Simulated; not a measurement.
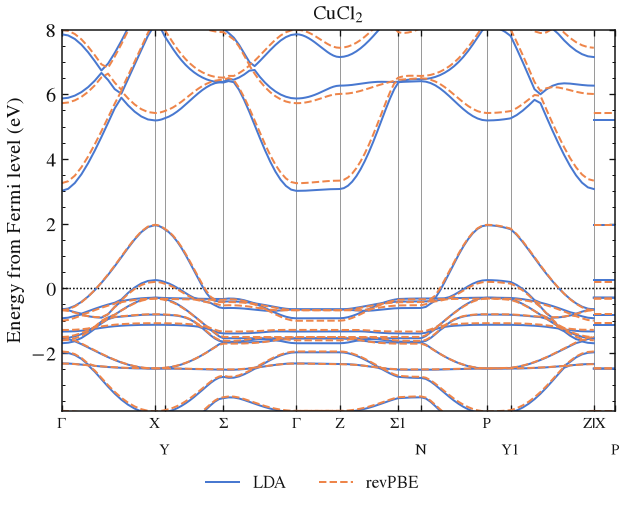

Band structures of CuCl₂, space group I4/mmm (No. 139), 3 atoms in the primitive cell (a = 4.510 Å, c = 13.720 Å (tetragonal axes)), by two methods on the same cell. Each is counted from its own Fermi level.

Q: How do the methods compare?

A: Both give a metal. Levels within 1 eV of the Fermi level in either run differ by 0.03 eV on average and by 0.08 eV at most (between Σ and Γ).

Settings. LDA: built-in PAW, no spin polarisation, no spin-orbit coupling, 8×8×8 k mesh, 420 eV cutoff, Fermi-Dirac smearing of 0.05 eV. revPBE: built-in PAW, no spin polarisation, no spin-orbit coupling, 8×8×8 k mesh, 420 eV cutoff, Fermi-Dirac smearing of 0.05 eV.

In reduced coordinates of the cell that was run, X is (−0.5, 0.5, 0), Y is (−0.5, 0.5, −0.054), Σ is (−0.277, 0.277, −0.277), Z is (0.5, 0.5, −0.5), Σ1 is (0.277, 0.723, −0.723), N is (0, 0.5, −0.5), P is (−0.25, 0.75, −0.25) and Y1 is (0.054, 0.946, −0.5). An odd number of electrons without spin polarisation forces a metal; a magnetic or distorted state may lie lower. The run has no spin polarisation, though such a crystal can be magnetic. Semilocal functionals often make such compounds metallic where correlation or magnetic order opens a gap, which also shifts bond lengths. The PAW data sets were made with another functional. Most measured crystals of this composition in the Crystallography Open Database have another space group (No. 12).

Wall-clock times with 3 atoms in the input: LDA band structure, 6.5 s on 2 threads of Intel Xeon 6975P-C (Granite Rapids); revPBE band structure, 9.8 s on 2 threads of Arm Neoverse V2. Launch command: `dft run input.yaml --threads 2 --pin off --max-ram 5632MiB --backend cpu --events-out ev --progress --plain --runs-dir out`. Each time covers all that its run computed. The hosts were shared with other jobs. The program was a development build.
